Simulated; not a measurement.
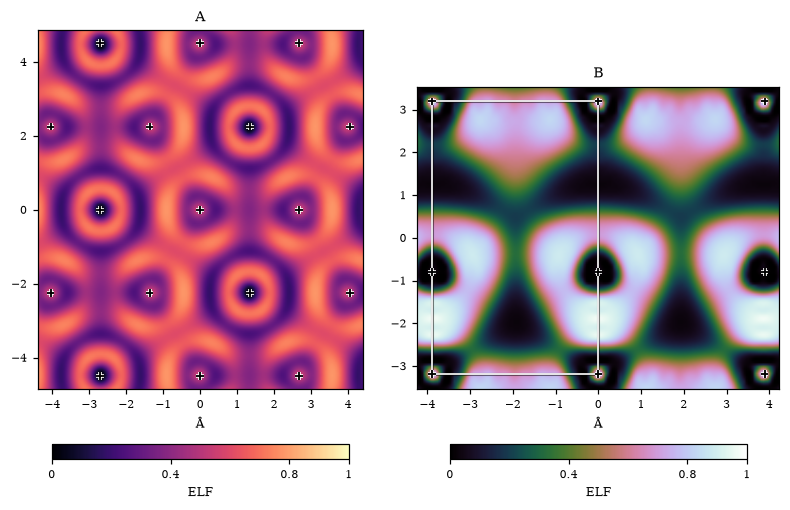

The electron localisation function of 2 systems, each on a plane through atoms (crosses mark nuclei in the plane).

Theory: DFT PBE, scalar-relativistic, plane waves, PAW.

System 1: AlP, the (010) plane of the conventional cell. Space group P6₃mc; a cell that goes back to a database of computed crystals (as listed there, or changed since), not necessarily the ambient phase; PAW files of the earlier set (soft_1).

```
CELL_PARAMETERS angstrom
3.88744 0.00000 0.00000
-1.94372 3.36662 0.00000
0.00000 0.00000 6.38034
ATOMIC_POSITIONS crystal
Al 0.33333 0.66667 0.00004
Al 0.66667 0.33333 0.50004
P 0.33333 0.66667 0.37496
P 0.66667 0.33333 0.87496
```

System 2: Si₂W, the (110) plane of the conventional cell. Space group I4/mmm; changed on purpose from its base cell (shift of Si1 along [0 0 1], its symmetry partners moved alike: +0.000 A in the relaxed cell; c/a of the conventional cell at fixed volume 2.5418); PAW files of the earlier set (soft_1).

Match each panel to its system.

Panel A is system 2, Si₂W: the plane holds Si and W. Si–W (2.62 Å): the ELF peaks at about 0.75 in the valence shell of Si, 0.9 Å from its nucleus, and is about 0.45 at the midpoint. Panel B is system 1, AlP: the plane holds Al and P. Al–P (2.39 Å): the ELF peaks at about 1 between the atoms, as expected for localised, covalent bonding.

Timing: of two timed runs behind this (PBE single point; inputs of 3 to 4 atoms), the shorter took 15 s of wall time and the longer 21 s, on 1 to 2 threads of Arm Neoverse N1. Launch command of the longer: `dft run input.yaml --threads 2 --pin off --max-ram 4096MiB --backend cpu --events-out ev --progress --plain --runs-dir out`. The hosts were shared with other jobs. The program was a development build.
